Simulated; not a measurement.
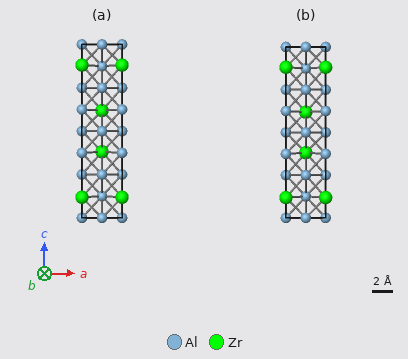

The structure of solid ZrAl3 (set up in I4/mmm) before (left) and after (right) a relaxation, at one scale.

Style: ball-and-stick. Shown: the conventional cell (2 times the calculation's cell), along the b axis. Lengths and directions refer to the drawn axes.

Theory: DFT, PAW plane waves, PBE.

The input:
```yaml
crystal:
  lattice:
    - [0.0, 4.060947, 0.0]
    - [4.060947, 0.0, 0.0]
    - [2.030474, 2.030474, -8.774704]
  atoms:
    - { symbol: Al, position: [0.5, 0.0, 0.0] }
    - { symbol: Al, position: [0.0, 0.5, 0.0] }
    - { symbol: Al, position: [0.75, 0.25, 0.5] }
    - { symbol: Al, position: [0.25, 0.75, 0.5] }
    - { symbol: Al, position: [0.37498, 0.37498, 0.25004] }
    - { symbol: Al, position: [0.62502, 0.62502, 0.74996] }
    - { symbol: Zr, position: [0.11886, 0.11886, 0.76228] }
    - { symbol: Zr, position: [0.88114, 0.88114, 0.23772] }
  symmetry: { tolerance: 0.0003 }
kpoints:
  mp_grid: { grid: [5, 5, 5], shift: [0, 0, 0] }
magnetization:
  spin_polarized: false
scf:
  occupations: { method: fermi_dirac }
hamiltonian:
  pseudopotentials: { kind: paw }
  xc: pbe
basis:
  ecutwfc: 420
output:
  forces: true
  stress: true
  eigenvalues: true
  write_density: true
  write_potential: true
  elf: true
  volumetric_format: npy
relax:
  max_steps: 40
  cell: {}
```

Run as
```bash
dft run input.yaml --threads 1 --pin off --max-ram 2560MiB --backend cpu --events-out ev --progress --plain --runs-dir out
```

**Summarise the run.**

Over 3 accepted moves (6 points after the start) the energy falls by 6.9 meV per atom. The largest force component goes from 0.046 to 0.00061 eV/Å. The pressure goes from −3.36 to −0.01 GPa. The line search rejected the trial steps at points 1, 3 of the run, counted from 0. The SCF was repeated once at an unchanged geometry on a basis and grid sized afresh for the cell, which shifted the energy by 0.2 meV per atom at most. The largest moves relative to the cell, 0.007 Å, are those of Al5 and Al6. Al5 goes along −c. By element the largest moves are Al 0.007 Å, Zr 0.003 Å. Cell: a = b 4.061 → 4.020 Å (−1.0 %), c 17.549 → 17.292 Å (−1.5 %). Volume −3.5 %. Near-neighbour distances that change, for instance: Al3–Al5 2.989 → 2.946 Å, Al1–Zr7 2.911 → 2.873 Å, Al3–Zr7 3.069 → 3.032 Å, Al1–Al5 2.989 → 2.957 Å. The space group stays I4/mmm (No. 139).

The run behind this (8 atoms in its input) needed 28 s of wall time on one thread of Intel Xeon Platinum 8375C (Ice Lake). The host was shared, so the time is rough. The program was a development build.
